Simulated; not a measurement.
Input

```
crystal:
  lattice:
    - [0.0, 3.231, 3.231]
    - [3.231, 0.0, 3.231]
    - [3.231, 3.231, 0.0]
  atoms:
    - { symbol: Te, position: [0.5, 0.5, 0.5] }
    - { symbol: Pb, position: [0.0, 0.0, 0.0] }
basis:
  ecutwfc: 500
  fft_grid_basis: typed
kpoints:
  mp_grid: { grid: [8, 8, 8] }
hamiltonian:
  xc: r2scan
  pseudopotentials: { kind: paw }
scf:
  occupations: { method: gaussian, width: 0.05 }
output:
  forces: true
  stress: true
  eigenvalues: true
  bader: true
  write_density: true
  volumetric_format: npy
  elf: true
```

Run with:

```sh
dft run input.yaml --threads 1 --pin off --max-ram 2560MiB --backend cpu --events-out ev --progress --plain --runs-dir out
```

The picture shows the conventional cell (a = 6.46 Å, b = 6.46 Å, c = 6.46 Å, α = 90.00°, β = 90.00°, γ = 90.00°).

Space group Fm-3m.

Level of theory: DFT r2SCAN, scalar-relativistic, plane waves, PAW.

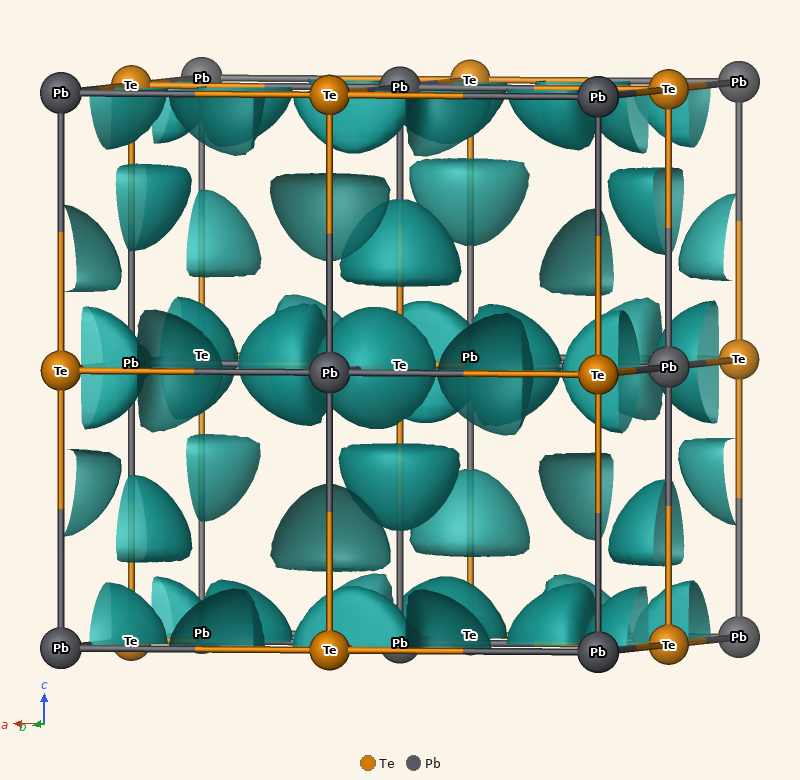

TePb. Density of the crystal less the densities of its Pb sublattice and of the rest (Te), each computed alone with the atoms in place (the rest with spin, the Pb sublattice without): teal surfaces at +0.02, none at −0.02 e/Å³, in the conventional cell seen at an oblique angle (the regions close to the nuclei are left out). Cores are masked to 0.9 Å (Te) and 0.9 Å (Pb).

In a PAW calculation such maps are meaningful between the atoms, not at the nuclei.

### What does the difference density show?

Over the whole cell, outside the masked cores, the largest gain, 0.04 e/Å³, lies 1.2 Å from a tellurium nucleus, and the largest loss, 0.019 e/Å³, lies 1.4 Å from a lead nucleus.
- About 0.4 e is rearranged for each Pb atom.
- By Bader's partition Pb carries +0.77 e, so it gives electrons to the rest.

### How much energy binds the Pb sublattice to the rest, with both frozen?

E(crystal) − E(Pb sublattice) − E(rest) is −4.1 eV for each Pb atom (negative: bound). The references are the frozen sublattices, not the elements, so this isn't a formation energy. A moment in a sublattice run without spin would make it less negative.

Run times: 24 s (whole crystal), 38 s (the rest) and 10 s (sublattice Pb), on 1 thread of Arm Neoverse N1, on a shared host.
